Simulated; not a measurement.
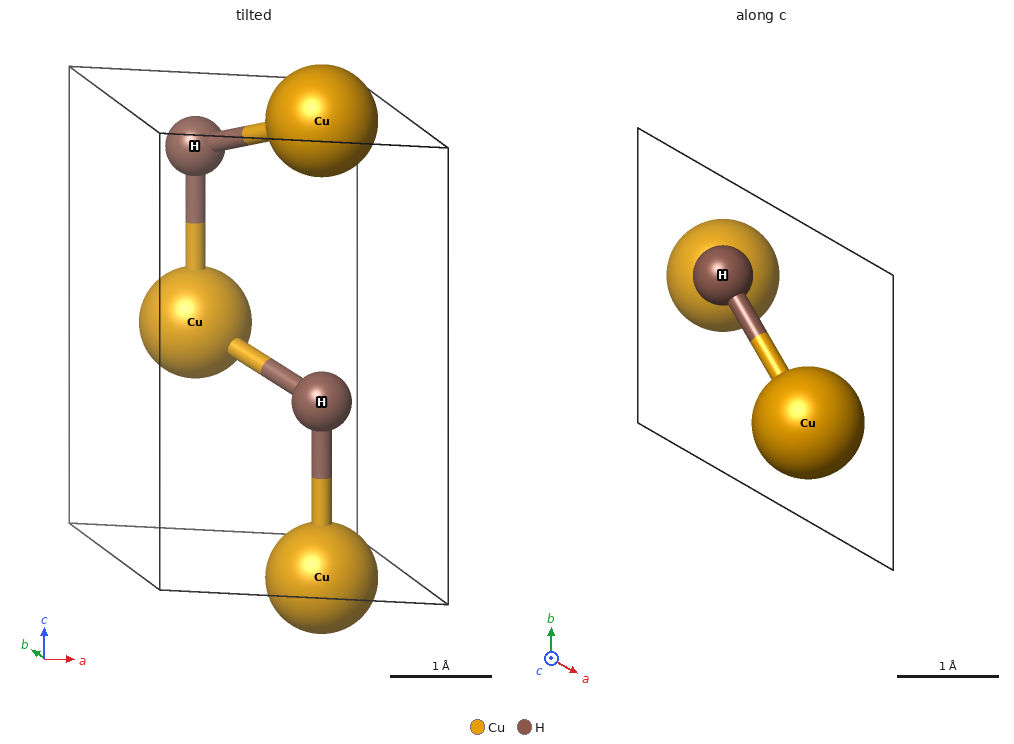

Shown here is a ball-and-stick view of the crystal, taken slightly off an axis and along the c axis. The conventional unit cell is drawn as a box. Cell: a = 2.94 Å, b = 2.94 Å, c = 4.69 Å, α = 90.00°, β = 90.00°, γ = 120.00°.

The geometry is that of a structure as deposited in the Crystallography Open Database, scaled to 104.9 % of the listed volume, without relaxation. A calculation with the program used it as input.

Describe the crystal.

Answer. Chemical formula CuH. It belongs to space group P6_3mc (No. 186) and has a primitive hexagonal lattice. It belongs to the family called wurtzite. With Z = 2, the cell contains 2 Cu, 2 H. Each Cu has four H in a tetrahedral arrangement at about 1.8 Å. H is coordinated by four Cu in a tetrahedral arrangement at about 1.8 Å. Some metal-metal contacts may not be counted. The bonds build a three-dimensional framework.

Computed with an electronic-structure code, DFT, PAW plane waves, r2SCAN. Settings: plane waves up to 500 eV, k-points about 0.25 Å⁻¹ apart, Gaussian smearing of 0.044 eV, no spin polarisation.

Is the electronic structure metallic or gapped?

Answer. A semiconductor at this level, with a gap of 0.83 eV on the k-mesh.

Predict the Bader charges.

Answer. Cu +0.41 e; H -0.41 e.

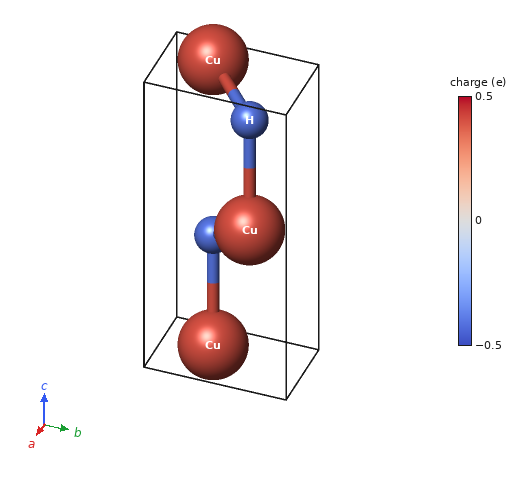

The atoms coloured by those charges. The run's cell of 4 atoms is drawn, so axes and origin can differ from the first picture.

Has the structure come to rest?

Answer. No. The largest force is 0.04 eV/Å. The pressure is -10.0 GPa, so the cell would contract.

The run behind this (4 atoms in its input) took 44 s on one thread (processor not recorded). The program was a development build.
